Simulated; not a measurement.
The cell of RbClO3 (R3m, No. 160). The cell is taken from the end point of a relaxation with DFT PBE+D3(BJ), scalar-relativistic, plane waves, PAW.

```yaml
crystal:
  lattice:
    - [6.07586, 0.00000, 0.00000]
    - [-3.03793, 5.26185, 0.00000]
    - [0.00000, 0.00000, 8.45909]
  atoms:
    - { symbol: Rb, position: [0.33333, 0.66667, 0.66091] }
    - { symbol: Cl, position: [0.33333, 0.66667, 0.13407] }
    - { symbol: O, position: [0.46640, 0.53360, 0.06648] }
    - { symbol: O, position: [0.46640, 0.93281, 0.06648] }
    - { symbol: O, position: [0.06719, 0.53360, 0.06648] }
    - { symbol: Rb, position: [0.00000, 0.00000, 0.99424] }
    - { symbol: Cl, position: [0.00000, 0.00000, 0.46741] }
    - { symbol: O, position: [0.13307, 0.86693, 0.39982] }
    - { symbol: O, position: [0.13307, 0.26614, 0.39982] }
    - { symbol: O, position: [0.73386, 0.86693, 0.39982] }
    - { symbol: Rb, position: [0.66667, 0.33333, 0.32758] }
    - { symbol: Cl, position: [0.66667, 0.33333, 0.80074] }
    - { symbol: O, position: [0.79974, 0.20026, 0.73315] }
    - { symbol: O, position: [0.79974, 0.59947, 0.73315] }
    - { symbol: O, position: [0.40053, 0.20026, 0.73315] }
```

Bond valence s = exp((R0 − d)/b), R0 fitted to published crystal structures with b = 0.37 Å; R0 in Å: Rb+–O 2.222; Cl5+–O 1.662.

**Calculate the bond-valence sums (anions within 5 Å).**

```json
{"site": "Rb1", "x, y, z": "0.333, 0.667, 0.661", "formal valence": "+1", "bond-valence sum": "0.91", "difference": "-0.09"}
{"site": "Cl1", "x, y, z": "0.333, 0.667, 0.134", "formal valence": "+5", "bond-valence sum": "4.56", "difference": "-0.44"}
{"site": "O1", "x, y, z": "0.466, 0.534, 0.066", "formal valence": "−2", "bond-valence sum": "1.82", "difference": "-0.18"}
```

The global instability index (root mean square of the differences over all atoms) is 0.24 v.u.: above 0.2, which by the usual rule of thumb marks a strained structure, or a parameter that doesn't suit the bond. Cells relaxed with PBE tend to have slightly long bonds, which would lower such sums; a cell held at other lengths needn't follow.

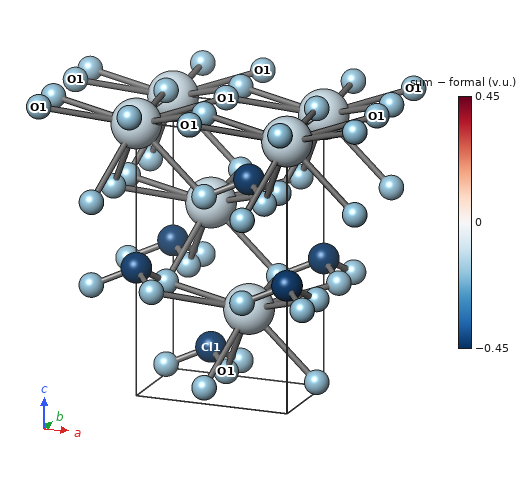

Atoms coloured by sum less the size of the formal valence, view slightly off an axis.

Cost: the PBE+D3(BJ) cell relaxation behind this (5 atoms in its input) took 63 s on one thread of Intel Xeon 6975P-C (Granite Rapids). Command: `dft run input.yaml --threads 1 --pin off --max-ram 2560MiB --backend cpu --events-out ev --progress --plain --runs-dir out`. The host was shared, and the program was a development build.
